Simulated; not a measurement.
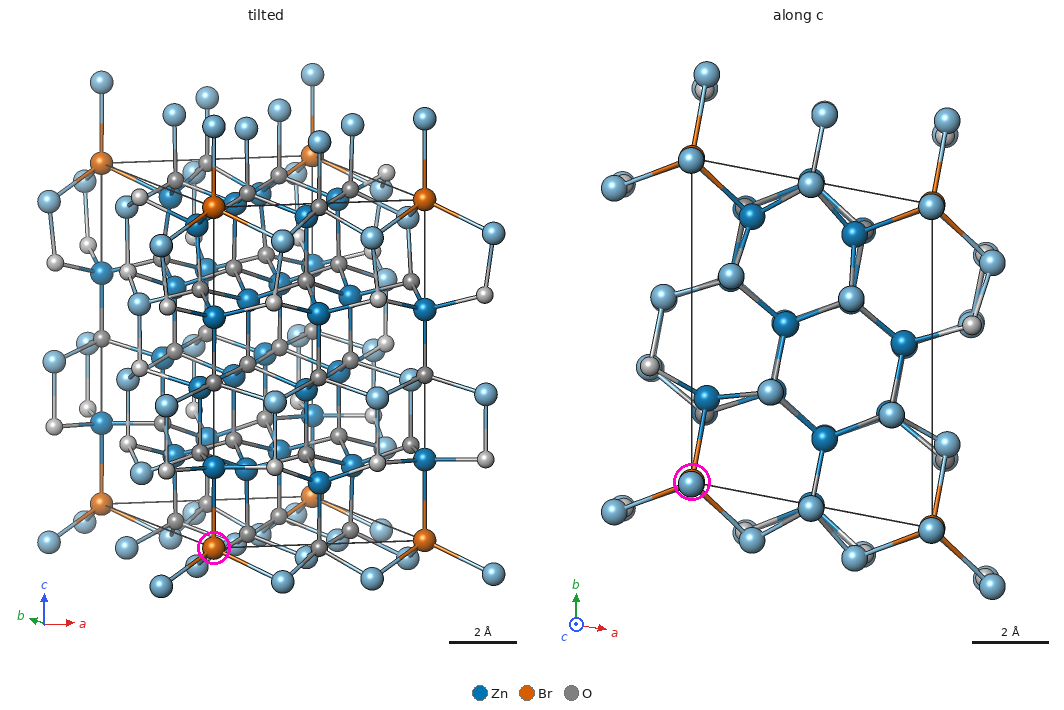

Ball-and-stick representation of a periodic structure, projected slightly off an axis and along the c axis. The parallelepiped is the cell (the run's own, in a reduced setting). Atoms outside the box are added where they are bonded to one inside, in fainter colours.

Lattice: a = 6.499 Å, b = 8.597 Å, c = 10.411 Å, α = 90.00°, β = 90.00°, γ = 100.89°.

Bond cut-offs: Br–Zn up to 3.15 Å, O–Zn up to 2.44 Å (cut-off distances).

The composition is Zn₂₄BrO₂₃.

Describe the coordination of O.

Four Zn in a distorted tetrahedral arrangement at about 1.9 to 2.0 Å.

Name the atom inside the ring and give its neighbours.

It is the only bromine atom in the cell, bonded to four Zn in a tetrahedral arrangement at about 2.4 to 2.5 Å.

Is the bonded network molecular, chain-like, layered or three-dimensional?

The bonds build a three-dimensional framework.

The starting point was a measured structure from the Crystallography Open Database, repeated into a supercell with a point defect put in. The atoms were relaxed in a fixed cell with the program, DFT, PBE, plane-wave PAW, scalar-relativistic.

At this level of theory the run's own cell isn't at rest (compressed, at 9 GPa), so its distances can differ from those at equilibrium, the more so the softer the solid.

Timing: a run of the calculation behind this (48 atoms in its input) took 5.1 min of wall time on 4 threads of Arm Neoverse V1, with a peak memory of 3.8 GiB. Launch command: `dft run input.yaml --threads 4 --pin off --max-ram 8192MiB --backend cpu --events-out ev --progress --plain --runs-dir out`. The host was shared, and the program was a development build.
